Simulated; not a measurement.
# Rh: a failed or faulty run and its cure

System: Rh (4 atoms in the cell, total charge −6).
Method of run A: DFT, LDA, plane waves, PAW, PAW set soft_1, no spin polarisation.

The structure derives from a Materials Project entry. Some settings of this run were made unusual or wrong on purpose. Text and figures count atoms from 1; the logs count them from 0 in places.

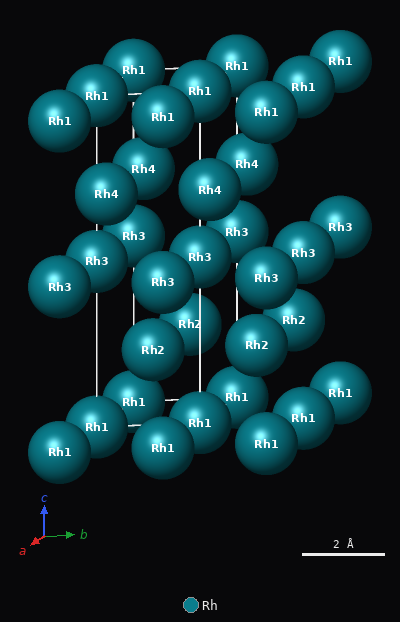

**Figure 1.** The input geometry (spheres-only view of the cell of the calculation, repeated 2 × 2 × 1, seen slightly off an axis; atoms are numbered from 1 in the order of the input). An atom can appear more than once, as a periodic image.

**Input file, run A**
```yaml
crystal:
  lattice:
    - [2.5775, 0.0, 0.0]
    - [-1.28875, 2.2321804783, 0.0]
    - [0.0, 0.0, 8.4358]
  atoms:
    - { symbol: Rh, position: [0.0, 0.0, 0.0] }
    - { symbol: Rh, position: [0.3333333333, 0.6666666667, 0.25] }
    - { symbol: Rh, position: [0.0, 0.0, 0.5] }
    - { symbol: Rh, position: [0.6666666667, 0.3333333333, 0.75] }
basis:
  ecutwfc: 420
kpoints:
  mp_grid: { grid: [18, 18, 6] }
hamiltonian:
  xc: lda
  pseudopotentials: { kind: paw, paw: { folder: soft_1 } }
scf:
  occupations: { method: gaussian, width: 0.15 }
  max_iter: 50
output:
  forces: true
  eigenvalues: true
  stress: true
total_charge: -6
```

Command:
```bash
dft run input.yaml --threads 2 --pin off --max-ram 4096MiB --backend cpu --events-out ev --progress --plain --runs-dir out
```

Hardware: 2 threads of Arm Neoverse N1, 98 GiB of memory available, shared host.

**Output, shortened to warnings, some set-up lines, iterations and results (run A)**
```
Warning: [file] the record states the generating functional pbe (its physics header spells it `PBE`), which answers neither for hamiltonian.xc's functional nor for the lda family's — results may be inconsistent (PPs are generated against a specific XC)
Basis set: ecut = 420 eV, 959 PW (Γ)
Symmetry: 24 space group operations
k-points: 148 of 1944
Initial density: superposition of atomic densities (chi_scale 0.1, normalization cell)
[...]
SCF iter   1: F=—  HF=-24981.789926 eV  |F-HF|=—  |Δ(HF+E_count)|=         —  Δρ=4.58e-1  dr2=8.72e1  ethr=3.10e-3  ⟨swp⟩=6.7  Hψ=27741  notcnv=0  defer=53
SCF iter   2: F=—  HF=-24955.823570 eV  |F-HF|=—  |Δ(HF+E_count)|=    2.60e1  Δρ=1.86e-1  dr2=1.53e1  ethr=3.10e-3  ⟨swp⟩=3.7  Hψ=17076  notcnv=0  defer=344
SCF iter   3: F=—  HF=-24951.748319 eV  |F-HF|=—  |Δ(HF+E_count)|=    4.08e0  Δρ=2.65e-2  dr2=1.24e-1  ethr=3.10e-3  ⟨swp⟩=3.1  Hψ=14619  notcnv=0  defer=370
SCF iter   4: F=—  HF=-24951.888408 eV  |F-HF|=—  |Δ(HF+E_count)|=   1.40e-1  Δρ=4.59e-3  dr2=9.27e-3  ethr=1.68e-4  ⟨swp⟩=2.0  Hψ=13959  notcnv=0  defer=406
SCF iter   5: F=—  HF=-24951.885195 eV  |F-HF|=—  |Δ(HF+E_count)|=   3.21e-3  Δρ=1.42e-3  dr2=5.69e-4  ethr=1.25e-5  ⟨swp⟩=2.0  Hψ=10480  notcnv=0  defer=406
SCF iter   6: F=—  HF=-24951.884989 eV  |F-HF|=—  |Δ(HF+E_count)|=   2.06e-4  Δρ=2.16e-4  dr2=2.03e-5  ethr=7.69e-7  ⟨swp⟩=2.0  Hψ=10964  notcnv=0  defer=406
SCF iter   7: F=—  HF=-24951.884983 eV  |F-HF|=—  |Δ(HF+E_count)|=   6.61e-6  Δρ=5.15e-5  dr2=9.96e-7  ethr=2.74e-8  ⟨swp⟩=2.6  Hψ=9235  notcnv=0  defer=406
SCF iter   8: F=-24951.884982 eV  HF=-24951.884982 eV  |F-HF|=5.81e-8  |Δ(HF+E_count)|=   3.13e-7  Δρ=1.24e-5  dr2=7.74e-8  ethr=1.35e-10  ⟨swp⟩=11.0  Hψ=30286  notcnv=0
SCF 1 converged in 8 iterations: F = -24951.884982 eV  dr2 = 7.74e-8
SCF converged after 8 iterations
Free energy (F): -24951.884982 eV
Harris-Foulkes:  -24951.884982 eV  (|F-HF|=5.81e-8)
Internal energy: -24951.843751 eV  (E = F + TS)
E sigma→0 (E₀):  -24951.864367 eV
Entropy (-TS):   -0.041231 eV (-10.308 meV/atom)
Fermi energy:    28.195630 eV
--- Per-component energies (eV) ---
  E_band       = 105.502672
  E_kinetic    = 2373.885729
  E_local      = -5415.882174  (includes V_loc(G=0)·N_el)
  E_nonlocal   = 1311.666568
  E_hartree    = 2106.919712
  E_xc         = -888.901259
  E_vxc        = -1124.336261  (∫ρ·V_xc dr)
  E_paw        = -13980.878260  (= ΣΔE_a)
  E_vpaw       = -1253.655508  (= ΣTr[D̂ρ^β])
  E_aug_tail   = 0.000185  (compensation charges beyond the density's cutoff)
  E_ewald      = -10461.144180
  E_core_change = 2.489928  (= ΣΔE_core)
  E_smearing   = -0.041231  (= −TS)
  E_closure    = 0.000000  (closes the sum)
  E_deformation_potential = -200.804116  (in the stress; not in F)
  Σ components = -24951.884982   (vs F -24951.884982, Δ=0.00e0)
--- Forces (eV/Å), atoms counted from 1 ---
  atom   1  Rh    -0.00000000    -0.00000000     0.00000000
  atom   2  Rh     0.00000000     0.00000000     0.00000000
  atom   3  Rh    -0.00000000    -0.00000000    -0.00000000
  atom   4  Rh     0.00000000    -0.00000000     0.00000000
  max |Σ_I F_I| component: 4.21e-30 eV/Å
--- Stress (GPa, compression-positive) ---
       33.415550      -0.000000       0.000000
        0.000000      33.415550       0.000000
        0.000000       0.000000      37.253056
  P = ⅓ Tr σ = 34.6947 GPa (346.947 kbar)
```

> Diagnose this run and give a change of the input that cures it.

This input holds a deliberate fault: a charge that the system can't hold (`total_charge`). So large a charge makes the cell unphysical, and its energy depends on the uniform background. The program still converged; that alone doesn't make its numbers results for the intended system. Warnings of the run: the PAW datasets were made with another functional. The cell is charged and computed with a neutralising background, so its energy and pressure depend on the cell and aren't those of a real crystal.

A run of the same system that converges differs from this input as follows (lines with − go, lines with + come):
```diff
-  max_iter: 50
-total_charge: -6
```

**Output, shortened to warnings, some set-up lines, iterations and results (run B)**
```
Warning: [file] the record states the generating functional pbe (its physics header spells it `PBE`), which answers neither for hamiltonian.xc's functional nor for the lda family's — results may be inconsistent (PPs are generated against a specific XC)
Basis set: ecut = 420 eV, 959 PW (Γ)
Symmetry: 24 space group operations
k-points: 148 of 1944
Initial density: superposition of atomic densities (chi_scale 0.1, normalization cell)
[...]
SCF iter   1: F=—  HF=-25116.442385 eV  |F-HF|=—  |Δ(HF+E_count)|=         —  Δρ=1.23e-1  dr2=6.34e0  ethr=3.10e-3  ⟨swp⟩=5.6  Hψ=20205  notcnv=0  defer=7
SCF iter   2: F=—  HF=-25114.665369 eV  |F-HF|=—  |Δ(HF+E_count)|=    1.78e0  Δρ=5.78e-2  dr2=1.30e0  ethr=3.10e-3  ⟨swp⟩=2.0  Hψ=10671  notcnv=0  defer=107
SCF iter   3: F=—  HF=-25114.253827 eV  |F-HF|=—  |Δ(HF+E_count)|=   4.12e-1  Δρ=1.03e-2  dr2=2.02e-2  ethr=1.92e-3  ⟨swp⟩=2.0  Hψ=9464  notcnv=0  defer=107
SCF iter   4: F=—  HF=-25114.252712 eV  |F-HF|=—  |Δ(HF+E_count)|=   1.11e-3  Δρ=1.07e-3  dr2=4.26e-4  ethr=2.97e-5  ⟨swp⟩=2.3  Hψ=11304  notcnv=0  defer=102
SCF iter   5: F=—  HF=-25114.252631 eV  |F-HF|=—  |Δ(HF+E_count)|=   8.09e-5  Δρ=2.59e-4  dr2=1.80e-5  ethr=6.27e-7  ⟨swp⟩=2.2  Hψ=9355  notcnv=0  defer=102
SCF iter   6: F=—  HF=-25114.252625 eV  |F-HF|=—  |Δ(HF+E_count)|=   5.51e-6  Δρ=4.41e-5  dr2=6.83e-7  ethr=2.65e-8  ⟨swp⟩=2.2  Hψ=9582  notcnv=0  defer=102
SCF iter   7: F=-25114.252625 eV  HF=-25114.252625 eV  |F-HF|=2.62e-8  |Δ(HF+E_count)|=   1.19e-7  Δρ=1.11e-5  dr2=4.33e-8  ethr=1.47e-10  ⟨swp⟩=7.7  Hψ=22931  notcnv=0
SCF 1 converged in 7 iterations: F = -25114.252625 eV  dr2 = 4.33e-8
SCF converged after 7 iterations
Free energy (F): -25114.252625 eV
Harris-Foulkes:  -25114.252625 eV  (|F-HF|=2.62e-8)
Internal energy: -25114.200892 eV  (E = F + TS)
E sigma→0 (E₀):  -25114.226759 eV
Entropy (-TS):   -0.051733 eV (-12.933 meV/atom)
Fermi energy:    25.954129 eV
--- Per-component energies (eV) ---
  E_band       = -132.739489
  E_kinetic    = 2174.194762
  E_local      = -5296.017015  (includes V_loc(G=0)·N_el)
  E_nonlocal   = 1217.487587
  E_hartree    = 1984.780163
  E_xc         = -811.748944
  E_vxc        = -1023.296798  (∫ρ·V_xc dr)
  E_paw        = -13924.243367  (= ΣΔE_a)
  E_vpaw       = -1174.655656  (= ΣTr[D̂ρ^β])
  E_aug_tail   = 0.000174  (compensation charges beyond the density's cutoff)
  E_ewald      = -10461.144180
  E_core_change = 2.489928  (= ΣΔE_core)
  E_smearing   = -0.051733  (= −TS)
  E_closure    = 0.000000  (closes the sum)
  Σ components = -25114.252625   (vs F -25114.252625, Δ=0.00e0)
--- Forces (eV/Å), atoms counted from 1 ---
  atom   1  Rh     0.00000000     0.00000000    -0.00000000
  atom   2  Rh    -0.00000000    -0.00000000     0.00000000
  atom   3  Rh     0.00000000     0.00000000     0.00000000
  atom   4  Rh    -0.00000000     0.00000000     0.00000000
  max |Σ_I F_I| component: 1.39e-17 eV/Å
--- Stress (GPa, compression-positive) ---
       35.342630       0.000000       0.000000
        0.000000      35.342630       0.000000
        0.000000       0.000000      33.724416
  P = ⅓ Tr σ = 34.8032 GPa (348.032 kbar)
```

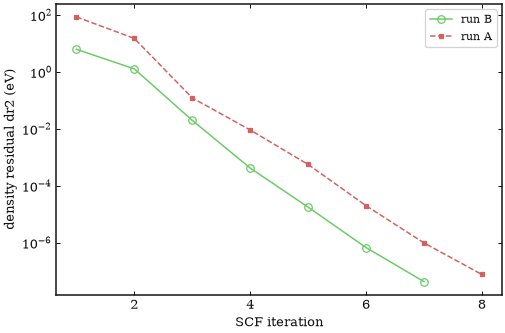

**Figure 2.** Convergence of the two runs: density residual dr2 against the SCF iteration. Run B takes 7 iterations in all, and run A takes 8.

**The two runs side by side**

| quantity | run A | run B |
| --- | --- | --- |
| outcome | converged | converged |
| free energy per atom (eV) | −6237.9712 | −6278.5632 |
| energy per atom, smearing taken to zero (eV) | −6237.9661 | −6278.5567 |
| gap on the mesh (eV) | 0.00 | 0.00 |
| pressure (GPa) | 34.69 | 34.80 |
| largest force (eV/Å) | 0.000 | 0.000 |
| SCF iterations | 8 | 7 |
| irreducible k-points | 148 | 148 |
| plane waves at Γ | 959 | 959 |
| wall time (shared host) | 16 s | 12 s |

The total energies belong to different systems, so their difference says nothing on which is more stable or more accurate. A charged cell is computed with a uniform neutralising background, so its energy and pressure depend on the cell and aren't those of a real crystal. The SCF takes 7 iterations against 8.

Notes on run B: The program warns: the PAW datasets were made with another functional. The cell is under a pressure of 35 GPa at this level, so it is not at its volume of zero pressure.
